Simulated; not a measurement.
# KAs4IO6: what the fields show

```
I As O K
1.0
     5.30279    0.00000    0.00000
    -2.65140    4.59235    0.00000
     0.00000    0.00000    9.20684
I As O K
1 4 6 1
Direct
  0.00000 0.00000 0.00000
  0.33333 0.66667 0.21503
  0.66667 0.33333 0.21503
  0.33333 0.66667 0.78497
  0.66667 0.33333 0.78497
  0.50000 0.00000 0.32090
  0.50000 0.50000 0.32090
  0.00000 0.50000 0.32090
  0.00000 0.50000 0.67910
  0.50000 0.50000 0.67910
  0.50000 0.00000 0.67910
  0.00000 0.00000 0.50000
```

Space group P6/mmm; not relaxed (largest force 0.7 eV/Å); computed pressure about 3 GPa in this cell.

All numbers below come from DFT, PAW plane waves, PBE.

Core electrons are frozen (PAW), and the valence fields are smoothed inside the atomic spheres.

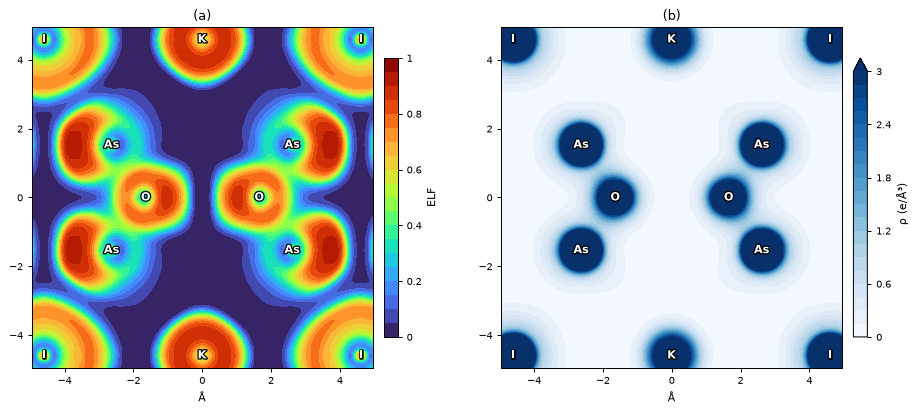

Figure 1. (a) electron localisation function; (b) valence electron density on the (110) plane of the conventional cell.

What do the fields say about this system?

The plane passes through I, As, O and K nuclei.
As–O (1.81 Å): the density is about 1 e/Å³ at the midpoint; the ELF peaks at about 0.80 in the valence shell of O, 0.6 Å from its nucleus, and is about 0.60 at the midpoint.
As–I (3.65 Å): the density is about 0.09 e/Å³ at the midpoint; the ELF is about 0.15 at the midpoint; no shared electron pair shows on this line.
Between the atoms the lowest density in this plane is 0.006 e/Å³.
The ELF also peaks beside As, away from the bonds: lone-pair regions.
The features right at K lie inside the PAW spheres, where the map follows smoothed inner orbitals and isn't to be read closely.

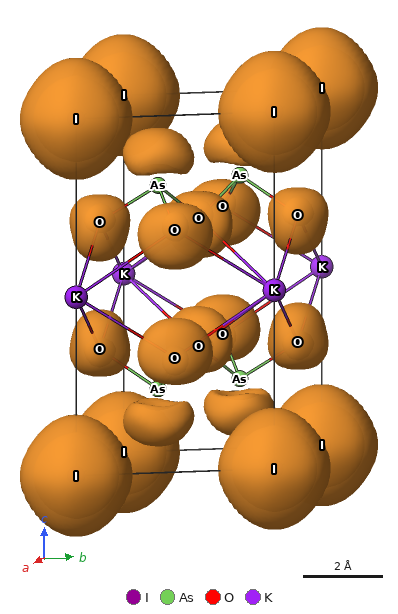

Figure 2. Isosurface of the ELF at 0.7 (orange), seen slightly off an axis. Only the valence region is drawn (cores and ρ < 0.01 e/Å³ removed). Sticks mark near contacts.

Identify the bonds, lone pairs and shells in this picture.

The surface consists of four lobes on As, pointing away from the bonds (lone pairs), one region wrapped around I (its valence shell) and six regions wrapped around O (the valence shell of each), counted in one cell of 12 atoms. Any copies at cell faces, edges or corners count once.


 K–O (3.12 Å): the ELF is about 0 at the midpoint (a largely ionic contact).

What Bader charges does the calculation give?

Electrons move from As and K towards I and O. Bader charges: I −0.58, As +1.66, O −1.16 and K +0.90 e.

The run behind this (12 atoms in its input) took 2.1 min (wall time) on one thread (processor not recorded). The command was `dft run input.yaml --threads 1 --pin off --max-ram 2560MiB --backend cpu --events-out ev --progress --plain --runs-dir out`. The program was a development build.
